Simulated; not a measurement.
Single-point calculation of Ge$_{24}$H$_{8}$CO (part 1 of 2)

- system: Ge$_{24}$H$_{8}$CO (slab, 34 atoms in the cell)
- method: DFT PBE+D3(BJ), scalar-relativistic, plane waves, PAW, no spin polarisation

The structure derives from an entry of the Crystallography Open Database. It belongs to a series of runs on one base structure; here: the whole at its places in the relaxed adsorbed structure.

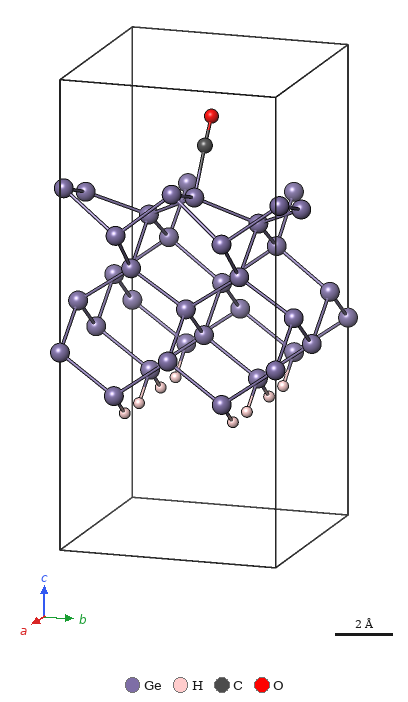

Fig. 1: The structure (ball-and-stick view of the cell of the calculation, with the vacuum cut short, seen slightly off an axis).

Input:
```yaml
crystal:
  lattice:
    - [8.0601468097, 0.0, 0.0]
    - [0.0, 8.0601468097, 0.0]
    - [0.0, 0.0, 26.493876495]
  atoms:
    - { symbol: Ge, position: [0.5, 0.25, 0.3352980797] }
    - { symbol: Ge, position: [0.5, 0.75, 0.3352980797] }
    - { symbol: Ge, position: [0.0, 0.25, 0.3352980797] }
    - { symbol: Ge, position: [0.0, 0.75, 0.3352980797] }
    - { symbol: Ge, position: [0.5, 0.5, 0.389078285] }
    - { symbol: Ge, position: [0.5, 0.0, 0.389078285] }
    - { symbol: Ge, position: [0.0, 0.5, 0.389078285] }
    - { symbol: Ge, position: [0.0, 0.0, 0.389078285] }
    - { symbol: Ge, position: [0.75, 0.5, 0.4428584902] }
    - { symbol: Ge, position: [0.75, 0.0, 0.4428584902] }
    - { symbol: Ge, position: [0.25, 0.5, 0.4428584902] }
    - { symbol: Ge, position: [0.25, 0.0, 0.4428584902] }
    - { symbol: Ge, position: [0.7604230162, 0.7507582003, 0.4940563229] }
    - { symbol: Ge, position: [0.7603160941, 0.2492360933, 0.4940918102] }
    - { symbol: Ge, position: [0.2404192118, 0.749949803, 0.4991477337] }
    - { symbol: Ge, position: [0.2403358571, 0.2500799841, 0.499157669] }
    - { symbol: Ge, position: [-0.0101838959, 0.745821079, 0.5556355953] }
    - { symbol: Ge, position: [-0.0102480075, 0.2542757443, 0.5556645387] }
    - { symbol: Ge, position: [0.5063285016, 0.7541738459, 0.5495852816] }
    - { symbol: Ge, position: [0.5061276545, 0.2465241662, 0.5496829815] }
    - { symbol: Ge, position: [0.9475350133, -9.75e-06, 0.6119857709] }
    - { symbol: Ge, position: [0.9471158162, 0.5000878596, 0.6154239992] }
    - { symbol: Ge, position: [0.6467562301, 0.0003890543, 0.585334984] }
    - { symbol: Ge, position: [0.6342984817, 0.5003431491, 0.5886507914] }
    - { symbol: H, position: [0.3494143318, 0.2485540792, 0.2996421505] }
    - { symbol: H, position: [0.3497113921, 0.7514970095, 0.2995166225] }
    - { symbol: H, position: [0.8474657197, 0.2492760167, 0.3004666618] }
    - { symbol: H, position: [0.8476290636, 0.7507991158, 0.3004083014] }
    - { symbol: H, position: [0.6521056489, 0.2497133314, 0.3002797277] }
    - { symbol: H, position: [0.6524274344, 0.7502730645, 0.3004163099] }
    - { symbol: H, position: [0.1499633893, 0.2506041024, 0.2993795568] }
    - { symbol: H, position: [0.1501315127, 0.7494245724, 0.2994397429] }
    - { symbol: C, position: [0.4893684207, 0.5008305048, 0.6498829024] }
    - { symbol: O, position: [0.4019831376, 0.5018272185, 0.684110814] }
basis:
  ecutwfc: 420
kpoints:
  mp_grid: { grid: [3, 3, 1] }
hamiltonian:
  xc: pbe
  dispersion: d3bj
scf:
  occupations: { method: gaussian, width: 0.1 }
output:
  forces: true
  eigenvalues: true
  write_density: true
  volumetric_format: npy
efield:
  axis: 3
  dipole_correction: true
  ramp_width: 0.04
```

Launch command:
```bash
dft run input.yaml --threads 8 --pin off --max-ram 20480MiB --backend cpu --events-out ev --progress --plain --runs-dir out
```

Log:
```
Engine: dft, x86_64-unknown-linux-gnu
Pseudopotentials: kind: paw
Pseudopotential: Ge, paw, valence charge 14, recommended cutoff 420 eV (normal), Ge.paw
Pseudopotential: H, paw, valence charge 1, recommended cutoff 420 eV (normal), H.paw
Pseudopotential: C, paw, valence charge 4, recommended cutoff 420 eV (normal), C.paw
Pseudopotential: O, paw, valence charge 6, recommended cutoff 420 eV (normal), O.paw
Functional definition: PBE
  parameter kappa = 0.804
  parameter beta = 0.06672455060314922
  exchange = pbe_x(kappa = kappa, mu = beta*pi^2/3)
  correlation = pbe_c(beta = beta)
Crystal: 34 atoms, lattice volume = 1721.200 Å³
Basis set: ecut = 420 eV, 33713 PW (Γ), exchange–correlation on 108×108×360 points (8 copies of the dense FFT grid, shifted against one another)
Bands: 213, of which v1, the nominal top of the filled ones, is band 177 counted from 1 (176 counted from 0)
Symmetry: 1 space group operations
Space group: P1 (ITA 1), of the structure as read, at distance tolerance 1.2e-4 Å
k-points: 5 of 9 (time reversal used)
Non-local potential: Ge, projectors of the file, l = 0: 2, l = 1: 2, l = 2: 3, l = 3: 1
Non-local potential: H, projectors of the file, l = 0: 2, l = 1: 1
Non-local potential: C, projectors of the file, l = 0: 2, l = 1: 2, l = 2: 1
Non-local potential: O, projectors of the file, l = 0: 2, l = 1: 2, l = 2: 1
PAW form: soft (Blöchl's): semilocal exchange-correlation on the pseudo side does not see the compensation charge
PAW one-centre angular grid: Ge, 590 points (default); XC on 64 Gauss nodes
PAW one-centre angular grid: H, 110 points (default); XC on 64 Gauss nodes
PAW one-centre angular grid: C, 110 points (default); XC on 64 Gauss nodes
PAW one-centre angular grid: O, 110 points (default); XC on 64 Gauss nodes
Initial density: superposition of atomic densities (neutral atoms: chi_scale 0, normalization atom), corrected by the library's trained network
Initial wavefunctions: pseudopotential atomic-orbital guess
Functional: x = pbe(κ = 0.804, μ = 0.2195149727645171), c = pbe(β = 0.06672455060314922)
SCF iter   1: F=—  HF=-104023.253753 eV  |F-HF|=—  |Δ(HF+E_count)|=         —  Δρ=2.93e-3  dr2=8.46e-1  ethr=1.77e-3  p=-0.177 e·Å  D=-1.86e-2 V/Å  ΔV_dip=0.49 eV  dr2_dipole=2.10e-1  V_vac-E_F(+/−)=4.83/4.34 eV  ⟨swp⟩=6.0  Hψ=3956  notcnv=0  defer=34
efield: sawtooth ramp at fractional position 0.9717 (placed from the atoms, in the widest stretch of the axis that holds none; the zero of the levels goes with the place), width 0.0400; the density the first Hamiltonian is built on has a dipole p = -0.177 e·Å; the dipole correction subtracts the counter field D = -1.86e-2 V/Å, which shifts the + side's vacuum level by +0.49 eV against the − side's; the planar-averaged density in the ramp window peaks in size at 8.2e-6 e/Å³
preconditioner: auto → Resta (q_TF=auto, 2.096 Å⁻¹)  ε∞=1.6  [insulator: Δε(μ)=0.410 eV  Ē_g=21.491 eV  σ=0.100 eV  W_gap=1.00  n_scr=260 (ndim 8)  ℏωp=16.8 eV  f_vac=0.608  D(μ)=0.06/eV (n_scr^D=0)  ε∞_Penn≈1.6  vacuum switching on, ρ_ref=3.3e-2 e/Å³]
SCF iter   2: F=—  HF=-104023.858691 eV  |F-HF|=—  |Δ(HF+E_count)|=   6.05e-1  Δρ=6.61e-3  dr2=1.04e1  ethr=2.39e-4  p=0.517 e·Å  D=5.44e-2 V/Å  ΔV_dip=-1.44 eV  dr2_dipole=4.35e0  V_vac-E_F(+/−)=3.83/5.27 eV  ⟨swp⟩=3.0  Hψ=2175  notcnv=0  defer=146  recentre
preconditioner: auto → LDOS  [metal: Δε(μ)=0.056 eV  Ē_g=21.337 eV  σ=0.100 eV  W_gap=0.31  n_scr=260 (ndim 8)  ℏωp=16.8 eV  f_vac=0.608  D(μ)=7.26/eV (n_scr^D=18)  β→1.0]
SCF iter   3: F=—  HF=-104023.165565 eV  |F-HF|=—  |Δ(HF+E_count)|=   6.93e-1  Δρ=2.05e-3  dr2=3.57e-1  ethr=2.39e-4  p=-0.117 e·Å  D=-1.23e-2 V/Å  ΔV_dip=0.33 eV  dr2_dipole=7.94e-2  V_vac-E_F(+/−)=4.69/4.36 eV  ⟨swp⟩=2.8  Hψ=2087  notcnv=0  defer=45
SCF iter   4: F=—  HF=-104023.111345 eV  |F-HF|=—  |Δ(HF+E_count)|=   5.42e-2  Δρ=8.14e-4  dr2=2.66e-2  ethr=1.01e-4  p=-0.002 e·Å  D=-2.07e-4 V/Å  ΔV_dip=0.01 eV  dr2_dipole=9.58e-5  V_vac-E_F(+/−)=4.46/4.45 eV  ⟨swp⟩=2.2  Hψ=1452  notcnv=0  defer=81
SCF iter   5: F=—  HF=-104023.107559 eV  |F-HF|=—  |Δ(HF+E_count)|=   3.79e-3  Δρ=3.71e-4  dr2=1.07e-2  ethr=7.53e-6  p=0.017 e·Å  D=1.75e-3 V/Å  ΔV_dip=-0.05 eV  dr2_dipole=3.27e-3  V_vac-E_F(+/−)=4.36/4.41 eV  ⟨swp⟩=2.0  Hψ=1793  notcnv=0  defer=81
SCF iter   6: F=—  HF=-104023.106367 eV  |F-HF|=—  |Δ(HF+E_count)|=   1.19e-3  Δρ=9.15e-5  dr2=5.46e-4  ethr=3.03e-6  p=0.004 e·Å  D=4.45e-4 V/Å  ΔV_dip=-0.01 eV  dr2_dipole=1.60e-4  V_vac-E_F(+/−)=4.39/4.40 eV  ⟨swp⟩=2.0  Hψ=1254  notcnv=0  defer=118
SCF iter   7: F=—  HF=-104023.106359 eV  |F-HF|=—  |Δ(HF+E_count)|=   8.29e-6  Δρ=3.82e-5  dr2=3.21e-5  ethr=1.54e-7  p=-0.001 e·Å  D=-1.32e-4 V/Å  ΔV_dip=0.00 eV  dr2_dipole=3.36e-7  V_vac-E_F(+/−)=4.39/4.39 eV  ⟨swp⟩=2.0  Hψ=1808  notcnv=0  defer=118
SCF iter   8: F=—  HF=-104023.106796 eV  |F-HF|=—  |Δ(HF+E_count)|=   4.37e-4  Δρ=1.85e-5  dr2=1.00e-5  ethr=9.06e-9  p=-0.001 e·Å  D=-1.17e-4 V/Å  ΔV_dip=0.00 eV  dr2_dipole=3.68e-8  V_vac-E_F(+/−)=4.39/4.39 eV  ⟨swp⟩=2.0  Hψ=1808  notcnv=0  defer=118
SCF iter   9: F=—  HF=-104023.106798 eV  |F-HF|=—  |Δ(HF+E_count)|=   2.78e-6  Δρ=5.14e-6  dr2=9.09e-7  ethr=2.83e-9  p=-0.001 e·Å  D=-1.45e-4 V/Å  ΔV_dip=0.00 eV  dr2_dipole=1.14e-7  V_vac-E_F(+/−)=4.40/4.39 eV  ⟨swp⟩=2.0  Hψ=1808  notcnv=0  defer=118
SCF iter  10: F=—  HF=-104023.106799 eV  |F-HF|=—  |Δ(HF+E_count)|=   9.18e-7  Δρ=2.54e-6  dr2=3.50e-7  ethr=2.57e-10  p=-0.001 e·Å  D=-1.33e-4 V/Å  ΔV_dip=0.00 eV  dr2_dipole=5.59e-10  V_vac-E_F(+/−)=4.40/4.39 eV  ⟨swp⟩=2.0  Hψ=1191  notcnv=0  defer=118
SCF iter  11: F=-104023.106800 eV  HF=-104023.106800 eV  |F-HF|=1.50e-7  |Δ(HF+E_count)|=   1.57e-7  Δρ=1.13e-6  dr2=6.30e-8  ethr=2.82e-11  p=-0.001 e·Å  D=-1.41e-4 V/Å  ΔV_dip=0.00 eV  dr2_dipole=2.16e-8  V_vac-E_F(+/−)=4.40/4.39 eV  ⟨swp⟩=11.8  Hψ=4819  notcnv=0
SCF 1 converged in 11 iterations: F = -104023.106800 eV  dr2 = 6.30e-8
  greatest PAW one-centre occupation: 0.998 electrons in one spin orbital (limit 2), on the Ge atom at site 23 (counted from 0), in its partial waves of l = 2
```

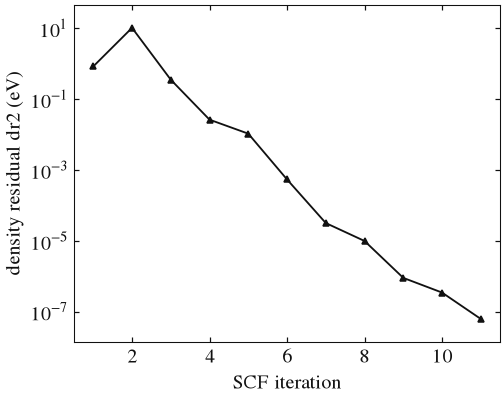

Fig. 2: Convergence of the self-consistent field: density residual dr2 against the SCF iteration. The residual comes down, with one marked jump up, by a factor of about 10, at step 2.

```
SCF converged after 11 iterations
Free energy (F): -104023.106800 eV
Harris-Foulkes:  -104023.106800 eV  (|F-HF|=1.50e-7)
Internal energy: -104023.103549 eV  (E = F + TS)
E sigma→0 (E₀):  -104023.105174 eV
Entropy (-TS):   -0.003251 eV (-0.096 meV/atom)
Fermi energy:    -0.157163 eV
Dipole field:    D = -0.000074 V/Å  (p = -0.000702 e·Å, saw-weighted, corrected)
Work function:   Φ+ = 4.3944 eV   Φ− = 4.3925 eV
Levels:          The Fermi level and band energies are counted from a zero that moves with the ramp; work functions are not
--- Per-component energies (eV) ---
  E_band       = -6562.741243
  E_kinetic    = 3025.653687
  E_local      = -395105.068165  (includes V_loc(G=0)·N_el)
  E_nonlocal   = 10125.935305
  E_hartree    = 192356.226004
  E_xc         = -1995.425173
  E_vxc        = -1779.982578  (∫ρ·V_xc dr)
  E_paw        = -48729.314995  (= ΣΔE_a)
  E_vpaw       = -7541.722713  (= ΣTr[D̂ρ^β])
  E_aug_tail   = -0.000497  (compensation charges beyond the density's cutoff)
  E_efield     = 0.000000  (sawtooth field / dipole correction)
  E_vefield    = -0.014134  (∫n·V_field dr)
  E_ewald      = 136304.705898
  E_disp       = -5.815614  (pairwise vdW)
  E_smearing   = -0.003251  (= −TS)
  E_closure    = -0.000000  (closes the sum)
  Σ components = -104023.106800   (vs F -104023.106800, Δ=0.00e0)
--- Forces (eV/Å), atoms counted from 1 ---
  atom   1  Ge    -0.10119499    -0.00067468     0.21977812
  atom   2  Ge    -0.10027273     0.00098684     0.21981380
  atom   3  Ge     0.10157579     0.00656388     0.21061727
  atom   4  Ge     0.10847178    -0.00611575     0.21139935
  atom   5  Ge     0.06065134    -0.00005170    -0.17498265
  atom   6  Ge     0.05155287     0.00039840    -0.16425435
  atom   7  Ge    -0.09081713    -0.00070990    -0.21519147
  atom   8  Ge    -0.09725607     0.00151829    -0.21024118
  atom   9  Ge    -0.11444378    -0.00205660    -0.41898437
  atom  10  Ge     0.06627280     0.00182254    -0.43951062
  atom  11  Ge     0.05676028     0.00025843     0.37195542
  atom  12  Ge     0.06174318     0.00098159     0.39582119
  atom  13  Ge     0.00006980    -0.00002160     0.00089602
  atom  14  Ge    -0.00165948     0.00003888     0.00087892
  atom  15  Ge     0.00052109     0.00149112    -0.00159025
  atom  16  Ge     0.00050612    -0.00126336    -0.00117265
  atom  17  Ge    -0.00139865     0.00053229    -0.00168672
  atom  18  Ge    -0.00128618    -0.00169197    -0.00297426
  atom  19  Ge     0.00126770    -0.00065884    -0.00217969
  atom  20  Ge     0.00282186    -0.00103327    -0.00629762
  atom  21  Ge    -0.00087139     0.00162742     0.00220885
  atom  22  Ge     0.00002547     0.00009417     0.00428427
  atom  23  Ge     0.00001754    -0.00235393    -0.00220706
  atom  24  Ge    -0.00743295    -0.00105542     0.00318209
  atom  25  H     -0.00018624    -0.00025295    -0.00199743
  atom  26  H      0.00072747    -0.00001016    -0.00009628
  atom  27  H      0.00120530     0.00000137     0.00087022
  atom  28  H      0.00002785    -0.00023162    -0.00045653
  atom  29  H     -0.00039965     0.00014214     0.00159331
  atom  30  H     -0.00071870    -0.00013888    -0.00039869
  atom  31  H      0.00025539     0.00018146    -0.00127321
  atom  32  H     -0.00027173    -0.00030116    -0.00044144
  atom  33  C      0.00306578     0.00596987     0.01841154
  atom  34  O      0.00071015    -0.00398687    -0.01588955
  max |Σ_I F_I| component: 1.16e-4 eV/Å
--- Band table (eV; the first three rows and the last of 5) ---
  k-point 0: bands = ["-25.3738", "-25.1790", "-25.1197", "-25.1017", "-25.0888", "-25.0688", "-25.0425", "-25.0279", "-25.0171", "-24.9729", "-24.9475", "-24.8385", "-24.8239", "-24.8213", "-24.8045", "-24.7822", "-24.7807", "-24.7596", "-24.7490", "-24.7462", "-24.7398", "-24.7294", "-24.7227", "-24.7091", "-24.7077", "-24.6966", "-24.6913", "-24.6906", "-24.6779", "-24.6693", "-24.6631", "-24.6623", "-24.6604", "-24.6572", "-24.6569", "-24.6531", "-24.6467", "-24.6434", "-24.6382", "-24.6381",
      "-24.6363", "-24.6297", "-24.6280", "-24.6246", "-24.6072", "-24.6061", "-24.6025", "-24.5985", "-24.5895", "-24.5777", "-24.5744", "-24.5628", "-24.5623", "-24.5520", "-24.5503", "-24.5415", "-24.5366", "-24.5333", "-24.5283", "-24.5221", "-24.5187", "-24.5147", "-24.5102", "-24.5007", "-24.4987", "-24.4932", "-24.4858", "-24.4820", "-24.4798", "-24.4750", "-24.4693", "-24.4511", "-24.4479", "-24.4244", "-24.4134", "-24.4110", "-24.3960", "-24.3915", "-24.3735", "-24.3657",
      "-24.3617", "-24.3600", "-24.3592", "-24.3562", "-24.3557", "-24.3528", "-24.3492", "-24.3236", "-24.3216", "-24.3185", "-24.3150", "-24.3130", "-24.3124", "-24.3116", "-24.3093", "-24.3041", "-24.3032", "-24.2961", "-24.2929", "-24.2895", "-24.2865", "-24.2825", "-24.2798", "-24.2764", "-24.2750", "-24.2749", "-24.2744", "-24.2682", "-24.2670", "-24.2548", "-24.2525", "-24.1668", "-24.1654", "-24.1424", "-24.0901", "-24.0785", "-24.0727", "-24.0648", "-24.0585", "-24.0138",
      "-23.9993", "-12.3789", "-11.8121", "-11.1378", "-10.6283", "-10.5801", "-10.5574", "-10.5338", "-10.0469", "-9.8621", "-9.8166", "-9.5565", "-8.9752", "-8.6836", "-8.6798", "-8.6108", "-8.4877", "-8.4359", "-8.0646", "-8.0248", "-7.7888", "-7.1889", "-7.0080", "-6.9213", "-6.9034", "-6.4668", "-6.0613", "-5.8178", "-5.6514", "-4.8807", "-4.4088", "-3.9585", "-3.5576", "-3.3767", "-3.3443", "-3.1941", "-3.1081", "-2.8910", "-2.8244", "-2.7810",
      "-2.6829", "-2.3036", "-2.2730", "-2.2361", "-2.1507", "-2.1256", "-1.8374", "-1.5091", "-1.3134", "-1.2946", "-1.2340", "-1.1787", "-1.1552", "-0.9687", "-0.7934", "-0.7397", "-0.4135", "-0.0307", "0.2733", "0.4707", "0.9409", "1.0450", "1.0814", "1.1356", "1.2437", "1.4320", "1.4723", "1.5719", "1.7122", "1.9164", "1.9650", "2.0961", "2.2705", "2.6343", "2.8945", "3.0754", "3.1600", "3.2138", "3.2817", "3.3290",
      "3.5217", "3.6617", "3.8058", "3.8624", "3.9231", "3.9504", "4.0526", "4.1222", "4.2008", "4.3103", "4.3893", "4.4443", "4.6314"]
```

Run time: the PBE+D3(BJ) single point behind this (34 atoms in its input) needed 23 s of wall time on 8 threads of Intel Xeon Platinum 8488C (Sapphire Rapids), with a peak memory of 7.1 GiB. The host was shared, so the time is rough. The program was a development build.
